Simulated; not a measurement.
Ti₁₆BO₂₃ (charge −1): single-point calculation (part 1 of 3)

The run: single-point calculation of Ti₁₆BO₂₃ (defect cell, 40 atoms in the cell, total charge −1). Method and program: DFT PBE, scalar-relativistic, plane waves, PAW, spin-polarised.

The structure derives from a Materials Project entry.

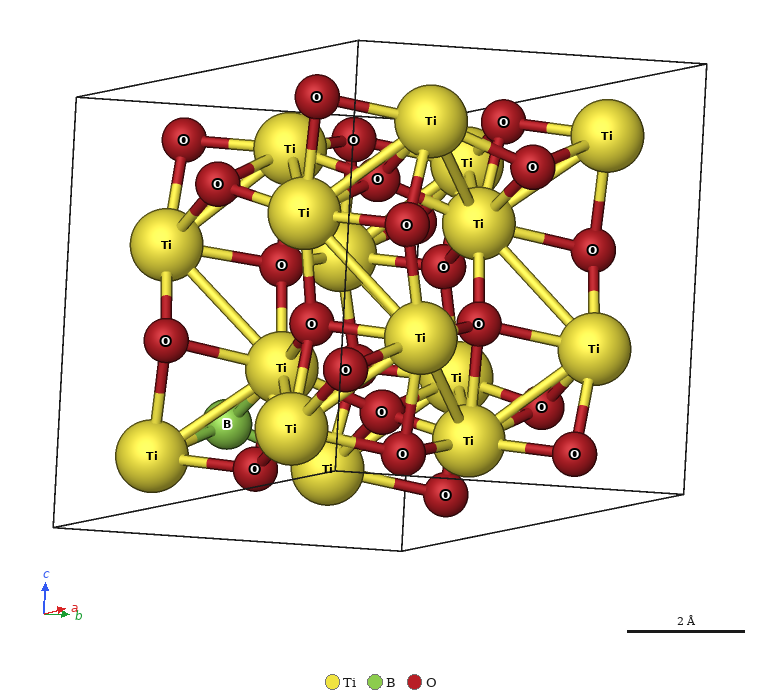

**Figure 1.** The structure as given in the input (ball-and-stick view of the cell of the calculation, seen at an oblique angle). An atom can appear more than once, as a periodic image. Near neighbours in the periodic cell (some may lie outside the picture): Ti has 1 B at 2.01 to 2.04 Å, 5 O at 1.99 to 2.14 Å and 4 Ti at 2.70 to 3.02 Å; Ti has 6 O at 1.93 to 2.11 Å and 4 Ti at 2.67 to 3.04 Å; B has 4 Ti at 2.01 to 2.04 Å; O has 4 Ti at 1.93 to 2.14 Å.

The input:
```yaml
crystal:
  lattice:
    - [-5.106831, -2.94843, 4.592336]
    - [5.106831, -2.94843, 4.592336]
    - [0.0, 5.89686, 4.592336]
  atoms:
    - { symbol: Ti, position: [0.3435891192, 0.3549468072, 0.3450083879], spin: 0.2 }
    - { symbol: Ti, position: [0.8476050501, 0.8440324526, 0.349095933] }
    - { symbol: Ti, position: [0.8435167779, 0.3455036318, 0.8515627618] }
    - { symbol: Ti, position: [0.3472217003, 0.8504362236, 0.8472827325] }
    - { symbol: Ti, position: [0.1447778967, 0.1560313091, 0.1555852843], spin: 0.2 }
    - { symbol: Ti, position: [0.6556439099, 0.651970173, 0.1512414791] }
    - { symbol: Ti, position: [0.6491128763, 0.1523450385, 0.6531399714] }
    - { symbol: Ti, position: [0.1541103562, 0.656235426, 0.6486468451] }
    - { symbol: Ti, position: [0.6502434751, 0.1473366853, 0.1519874435] }
    - { symbol: Ti, position: [0.1518692395, 0.6544666246, 0.1524925763], spin: 0.2 }
    - { symbol: Ti, position: [0.1501417215, 0.1612768837, 0.6458018403] }
    - { symbol: Ti, position: [0.6532814016, 0.649254884, 0.6558772287] }
    - { symbol: Ti, position: [0.845256017, 0.3477309682, 0.3481127557], spin: 0.2 }
    - { symbol: Ti, position: [0.3525221003, 0.8492223773, 0.3482466226] }
    - { symbol: Ti, position: [0.3381707538, 0.3497735132, 0.8546722781] }
    - { symbol: Ti, position: [0.8502874909, 0.8463708364, 0.844427395] }
    - { symbol: B, position: [0.0937083646, 0.4058768148, 0.2501082742], spin: 0.2 }
    - { symbol: O, position: [0.5975801598, 0.9021176157, 0.2501416465] }
    - { symbol: O, position: [0.5906866185, 0.4035159218, 0.7530988221] }
    - { symbol: O, position: [0.0962025897, 0.9089038626, 0.7472632017] }
    - { symbol: O, position: [0.2591932786, 0.0878239048, 0.4053416679] }
    - { symbol: O, position: [0.7419981637, 0.5946412995, 0.4076808857] }
    - { symbol: O, position: [0.7489161543, 0.091676446, 0.9069092995] }
    - { symbol: O, position: [0.2514371437, 0.6000777205, 0.9011870214] }
    - { symbol: O, position: [0.4118336983, 0.2405083675, 0.0950099498] }
    - { symbol: O, position: [0.9049652888, 0.7575164135, 0.0927356645] }
    - { symbol: O, position: [0.8995696816, 0.2483817977, 0.5992229851] }
    - { symbol: O, position: [0.4080033904, 0.7506327607, 0.5935867862] }
    - { symbol: O, position: [0.9019751706, 0.0920871746, 0.2531567192] }
    - { symbol: O, position: [0.4076781254, 0.597702443, 0.2472990331] }
    - { symbol: O, position: [0.4028037526, 0.0968795764, 0.7501641035] }
    - { symbol: O, position: [0.9062268647, 0.5934115932, 0.750207185] }
    - { symbol: O, position: [0.7368649908, 0.4019671531, 0.0969342249] }
    - { symbol: O, position: [0.2636136893, 0.9072627952, 0.0916788143] }
    - { symbol: O, position: [0.2571561858, 0.4080547974, 0.5988907192] }
    - { symbol: O, position: [0.7486072041, 0.904730525, 0.5951978549] }
    - { symbol: O, position: [0.59234076, 0.2361156282, 0.4086783822] }
    - { symbol: O, position: [0.097762067, 0.7627598894, 0.4034012389] }
    - { symbol: O, position: [0.0916293019, 0.2424444706, 0.9016890762] }
    - { symbol: O, position: [0.5949924652, 0.7508981047, 0.9052659249] }
magnetization:
  spin_polarized: true
total_charge: -1
basis:
  ecutwfc: 420
  fft_grid_basis: typed
kpoints:
  mp_grid: { grid: [3, 3, 3] }
hamiltonian:
  xc: pbe
  pseudopotentials: { kind: paw }
scf:
  occupations: { method: gaussian, width: 0.05 }
output:
  forces: true
  stress: false
  eigenvalues: true
  bader: true
  write_density: true
  volumetric_format: npy
  populations: true
```

Run on 4 threads of Arm Neoverse V1, 24 GiB of memory available, shared host.

Launch command:
```bash
dft run input.yaml --threads 4 --pin off --max-ram 10240MiB --backend cpu --events-out ev --progress --plain --runs-dir out
```

What the program printed:
```
Engine: dft, aarch64-unknown-linux-gnu
Pseudopotentials: kind: paw
Pseudopotential: Ti, paw, valence charge 12, recommended cutoff 420 eV (normal), Ti.paw
Pseudopotential: B, paw, valence charge 3, recommended cutoff 420 eV (normal), B.paw
Pseudopotential: O, paw, valence charge 6, recommended cutoff 420 eV (normal), O.paw
Functional definition: PBE
  parameter kappa = 0.804
  parameter beta = 0.06672455060314922
  exchange = pbe_x(kappa = kappa, mu = beta*pi^2/3)
  correlation = pbe_c(beta = beta)
Crystal: 40 atoms, lattice volume = 414.885 Å³
Basis set: ecut = 420 eV, 8121 PW (Γ), exchange–correlation on 100×100×100 points (8 copies of the dense FFT grid, shifted against one another)
Bands: 208, of which v1, the nominal top of the filled ones, is band 167 counted from 1 (166 counted from 0)
Symmetry: 1 space group operations
Space group: P1 (ITA 1), of the structure as read, at distance tolerance 7.5e-5 Å
Magnetic group: BNS 1.1 (UNI 1), of the structure as read, at distance tolerance 7.5e-5 Å
k-points: 14 of 27 (time reversal used)
Non-local potential: Ti, projectors of the file, l = 0: 3, l = 1: 2, l = 2: 3, l = 3: 1
Non-local potential: B, projectors of the file, l = 0: 2, l = 1: 2, l = 2: 1
Non-local potential: O, projectors of the file, l = 0: 2, l = 1: 2, l = 2: 1
PAW form: soft (Blöchl's): semilocal exchange-correlation on the pseudo side does not see the compensation charge
PAW one-centre angular grid: Ti, 590 points (default); XC on 64 Gauss nodes
PAW one-centre angular grid: B, 110 points (default); XC on 64 Gauss nodes
PAW one-centre angular grid: O, 110 points (default); XC on 64 Gauss nodes
Initial density: superposition of atomic densities (chi_scale 0.1, normalization cell, long waves kept (reshape's long-wave potential 0.39 eV rms))
Starting moments: Σ|m| = 1 μB on 5 of 40 sites
Initial wavefunctions: pseudopotential atomic-orbital guess
Functional: x = pbe(κ = 0.804, μ = 0.2195149727645171), c = pbe(β = 0.06672455060314922)
SCF iter   1: F=—  HF=-53235.388536 eV  |F-HF|=—  |Δ(HF+E_count)|=         —  Δρ=3.92e-2 (↑3.49e-2 ↓3.92e-2)  dr2=6.34e1  dr2_m=6.62e-2  M=0.102 μB ∫|m|=0.168 μB  β_m=0.30  ethr=3.10e-3  ⟨swp⟩=4.0  Hψ=20728  notcnv=0  defer=83
Mixer restart at iter 1: flushing history
preconditioner: auto → Kerker (q_TF=auto, 2.631 Å⁻¹)  [metal: Δε(μ)=0.007 eV  Ē_g=9.589 eV  σ=0.050 eV  W_gap=0.08  n_scr=134 (ndim 8)  ℏωp=26.2 eV  f_vac=0.000  D(μ)=17.18/eV (n_scr^D=154)]
spin=Collinear: Kerker preconditioning applied to the charge; magnetization (m = ρ↑ − ρ↓) channel mixes plain (no charge-response kernel on spin).
SCF iter   2: F=—  HF=-53240.897822 eV  |F-HF|=—  |Δ(HF+E_count)|=    5.51e0  Δρ=2.94e-2 (↑2.62e-2 ↓2.94e-2)  dr2=4.60e1  dr2_m=3.27e-2  M=0.079 μB ∫|m|=0.161 μB  β_m=0.65  ethr=3.10e-3  ⟨swp⟩=2.0  Hψ=9186  notcnv=0  defer=922
SCF iter   3: F=—  HF=-53244.789324 eV  |F-HF|=—  |Δ(HF+E_count)|=    3.89e0  Δρ=3.65e-2 (↑3.63e-2 ↓3.65e-2)  dr2=5.40e1  dr2_m=4.27e-3  M=0.022 μB ∫|m|=0.079 μB  β_m=0.58  ethr=3.10e-3  ⟨swp⟩=3.8  Hψ=10979  notcnv=0  defer=918
SCF iter   4: F=—  HF=-53237.354100 eV  |F-HF|=—  |Δ(HF+E_count)|=    7.44e0  Δρ=2.93e-2 (↑2.91e-2 ↓2.93e-2)  dr2=2.53e1  dr2_m=5.82e-4  M=-0.021 μB ∫|m|=0.034 μB  β_m=0.47  ethr=3.10e-3  ⟨swp⟩=2.6  Hψ=11462  notcnv=0  defer=850
SCF iter   5: F=—  HF=-53237.467050 eV  |F-HF|=—  |Δ(HF+E_count)|=   1.13e-1  Δρ=1.23e-2 (↑1.22e-2 ↓1.23e-2)  dr2=3.63e0  dr2_m=5.86e-4  M=-0.014 μB ∫|m|=0.028 μB  β_m=0.54  ethr=3.10e-3  ⟨swp⟩=2.0  Hψ=7129  notcnv=0  defer=878
SCF iter   6: F=—  HF=-53240.476279 eV  |F-HF|=—  |Δ(HF+E_count)|=    3.01e0  Δρ=6.35e-3 (↑6.35e-3 ↓6.32e-3)  dr2=1.67e0  dr2_m=2.09e-5  M=-0.002 μB ∫|m|=0.020 μB  β_m=0.54  ethr=1.09e-3  ⟨swp⟩=2.2  Hψ=7596  notcnv=0  defer=878
SCF iter   7: F=—  HF=-53240.519466 eV  |F-HF|=—  |Δ(HF+E_count)|=   4.32e-2  Δρ=4.73e-3 (↑4.73e-3 ↓4.72e-3)  dr2=8.85e-1  dr2_m=4.48e-6  M=-0.001 μB ∫|m|=0.012 μB  β_m=0.54  ethr=5.00e-4  ⟨swp⟩=2.7  Hψ=7008  notcnv=0  defer=874
SCF iter   8: F=—  HF=-53240.470292 eV  |F-HF|=—  |Δ(HF+E_count)|=   4.92e-2  Δρ=3.55e-3 (↑3.55e-3 ↓3.54e-3)  dr2=4.65e-1  dr2_m=2.00e-6  M=-0.001 μB ∫|m|=0.007 μB  β_m=0.47  ethr=2.65e-4  ⟨swp⟩=2.0  Hψ=6378  notcnv=0  defer=874
SCF iter   9: F=—  HF=-53240.439632 eV  |F-HF|=—  |Δ(HF+E_count)|=   3.07e-2  Δρ=1.23e-3 (↑1.23e-3 ↓1.22e-3)  dr2=3.53e-2  dr2_m=4.51e-6  M=-0.001 μB ∫|m|=0.006 μB  β_m=0.60  ethr=1.39e-4  ⟨swp⟩=2.0  Hψ=6096  notcnv=0  defer=874
SCF iter  10: F=—  HF=-53240.459942 eV  |F-HF|=—  |Δ(HF+E_count)|=   2.03e-2  Δρ=1.20e-3 (↑1.20e-3 ↓1.19e-3)  dr2=5.16e-2  dr2_m=2.17e-6  M=-0.001 μB ∫|m|=0.004 μB  β_m=0.60  ethr=1.06e-5  ⟨swp⟩=2.0  Hψ=7582  notcnv=0  defer=874
SCF iter  11: F=—  HF=-53240.459961 eV  |F-HF|=—  |Δ(HF+E_count)|=   1.95e-5  Δρ=8.89e-4 (↑8.89e-4 ↓8.84e-4)  dr2=3.43e-2  dr2_m=4.98e-7  M=-0.000 μB ∫|m|=0.003 μB  β_m=0.53  ethr=1.06e-5  ⟨swp⟩=2.0  Hψ=9194  notcnv=0  defer=874
SCF iter  12: F=—  HF=-53240.459829 eV  |F-HF|=—  |Δ(HF+E_count)|=   1.32e-4  Δρ=4.70e-4 (↑4.70e-4 ↓4.69e-4)  dr2=1.04e-2  dr2_m=2.34e-7  M=-0.000 μB ∫|m|=0.002 μB  β_m=0.56  ethr=1.03e-5  ⟨swp⟩=1.0  Hψ=5824  notcnv=0  defer=874
SCF iter  13: F=—  HF=-53240.459702 eV  |F-HF|=—  |Δ(HF+E_count)|=   1.27e-4  Δρ=4.38e-4 (↑4.38e-4 ↓4.38e-4)  dr2=7.12e-3  dr2_m=1.45e-7  M=-0.000 μB ∫|m|=0.002 μB  β_m=0.45  ethr=3.12e-6  ⟨swp⟩=2.0  Hψ=6072  notcnv=0  defer=874
SCF iter  14: F=—  HF=-53240.459469 eV  |F-HF|=—  |Δ(HF+E_count)|=   2.33e-4  Δρ=1.24e-4 (↑1.22e-4 ↓1.24e-4)  dr2=7.01e-4  dr2_m=7.15e-8  M=-0.000 μB ∫|m|=0.001 μB  β_m=0.69  ethr=2.13e-6  ⟨swp⟩=1.0  Hψ=5824  notcnv=0  defer=874
SCF iter  15: F=—  HF=-53240.459545 eV  |F-HF|=—  |Δ(HF+E_count)|=   7.63e-5  Δρ=1.51e-4 (↑1.50e-4 ↓1.51e-4)  dr2=7.29e-4  dr2_m=1.40e-8  M=-0.000 μB ∫|m|=0.001 μB  β_m=0.69  ethr=2.10e-7  ⟨swp⟩=2.8  Hψ=7825  notcnv=0  defer=874
SCF iter  16: F=—  HF=-53240.459574 eV  |F-HF|=—  |Δ(HF+E_count)|=   2.91e-5  Δρ=1.79e-4 (↑1.79e-4 ↓1.79e-4)  dr2=1.16e-3  dr2_m=6.48e-9  M=-0.000 μB ∫|m|=0.001 μB  β_m=0.54  ethr=2.10e-7  ⟨swp⟩=2.0  Hψ=7531  notcnv=0  defer=874
SCF iter  17: F=—  HF=-53240.459520 eV  |F-HF|=—  |Δ(HF+E_count)|=   5.43e-5  Δρ=7.27e-5 (↑7.27e-5 ↓7.22e-5)  dr2=1.88e-4  dr2_m=1.45e-9  M=-0.000 μB ∫|m|=0.000 μB  β_m=0.51  ethr=2.10e-7  ⟨swp⟩=1.3  Hψ=5842  notcnv=0  defer=874
SCF iter  18: F=—  HF=-53240.459514 eV  |F-HF|=—  |Δ(HF+E_count)|=   6.30e-6  Δρ=4.02e-5 (↑3.98e-5 ↓4.02e-5)  dr2=4.93e-5  dr2_m=9.22e-10  M=-0.000 μB ∫|m|=0.000 μB  β_m=0.43  ethr=5.63e-8  ⟨swp⟩=1.7  Hψ=5888  notcnv=0  defer=874
SCF iter  19: F=—  HF=-53240.459505 eV  |F-HF|=—  |Δ(HF+E_count)|=   9.30e-6  Δρ=1.98e-5 (↑1.98e-5 ↓1.96e-5)  dr2=2.00e-5  dr2_m=7.44e-10  M=-0.000 μB ∫|m|=0.000 μB  β_m=0.43  ethr=1.48e-8  ⟨swp⟩=2.0  Hψ=5982  notcnv=0  defer=874
SCF iter  20: F=—  HF=-53240.459503 eV  |F-HF|=—  |Δ(HF+E_count)|=   1.16e-6  Δρ=1.19e-5 (↑1.19e-5 ↓1.19e-5)  dr2=4.76e-6  dr2_m=4.69e-10  M=-0.000 μB ∫|m|=0.000 μB  β_m=0.51  ethr=5.98e-9  ⟨swp⟩=1.9  Hψ=5864  notcnv=0  defer=874
SCF iter  21: F=—  HF=-53240.459504 eV  |F-HF|=—  |Δ(HF+E_count)|=   4.30e-7  Δρ=1.24e-5 (↑1.24e-5 ↓1.22e-5)  dr2=5.48e-6  dr2_m=1.37e-10  M=-0.000 μB ∫|m|=0.000 μB  β_m=0.51  ethr=1.43e-9  ⟨swp⟩=2.0  Hψ=7322  notcnv=0  defer=874
SCF iter  22: F=—  HF=-53240.459504 eV  |F-HF|=—  |Δ(HF+E_count)|=   9.79e-8  Δρ=6.85e-6 (↑6.85e-6 ↓6.83e-6)  dr2=1.52e-6  dr2_m=5.82e-11  M=-0.000 μB ∫|m|=0.000 μB  β_m=0.57  ethr=1.43e-9  ⟨swp⟩=1.9  Hψ=5904  notcnv=0  defer=874
SCF iter  23: F=—  HF=-53240.459504 eV  |F-HF|=—  |Δ(HF+E_count)|=   2.51e-7  Δρ=4.79e-6 (↑4.79e-6 ↓4.79e-6)  dr2=8.28e-7  dr2_m=2.55e-11  M=-0.000 μB ∫|m|=0.000 μB  β_m=0.62  ethr=4.54e-10  ⟨swp⟩=2.0  Hψ=6050  notcnv=0  defer=874
SCF iter  24: F=—  HF=-53240.459504 eV  |F-HF|=—  |Δ(HF+E_count)|=   1.06e-7  Δρ=5.53e-6 (↑5.53e-6 ↓5.53e-6)  dr2=1.00e-6  dr2_m=1.30e-11  M=-0.000 μB ∫|m|=0.000 μB  β_m=0.47  ethr=2.48e-10  ⟨swp⟩=2.0  Hψ=6346  notcnv=0  defer=874
SCF iter  25: F=—  HF=-53240.459504 eV  |F-HF|=—  |Δ(HF+E_count)|=   4.05e-8  Δρ=2.12e-6 (↑2.09e-6 ↓2.12e-6)  dr2=1.31e-7  dr2_m=8.29e-12  M=-0.000 μB ∫|m|=0.000 μB  β_m=0.45  ethr=2.48e-10  ⟨swp⟩=1.2  Hψ=5836  notcnv=0  defer=874
SCF iter  26: F=—  HF=-53240.459504 eV  |F-HF|=—  |Δ(HF+E_count)|=   1.31e-8  Δρ=1.96e-6 (↑1.95e-6 ↓1.96e-6)  dr2=1.31e-7  dr2_m=5.45e-12  M=-0.000 μB ∫|m|=0.000 μB  β_m=0.44  ethr=3.94e-11  ⟨swp⟩=2.0  Hψ=6020  notcnv=0  defer=874
SCF iter  27: F=-53240.459504 eV  HF=-53240.459504 eV  |F-HF|=5.48e-8  |Δ(HF+E_count)|=   3.49e-9  Δρ=1.25e-6 (↑1.25e-6 ↓1.23e-6)  dr2=6.24e-8  dr2_m=3.83e-12  M=-0.000 μB ∫|m|=0.000 μB  ethr=2.99e-11  ⟨swp⟩=13.0  Hψ=25162  notcnv=0
SCF 1 converged in 27 iterations: F = -53240.459504 eV  dr2 = 6.24e-8
  greatest PAW one-centre occupation: 0.999 electrons in one spin orbital (limit 2), on the Ti atom at site 8 (counted from 0), in its partial waves of l = 0
```

Run time: the run behind this (40 atoms in its input) took 8.4 min of wall time on 4 threads of Arm Neoverse V1. The machine was shared with other jobs. The program was a development build.
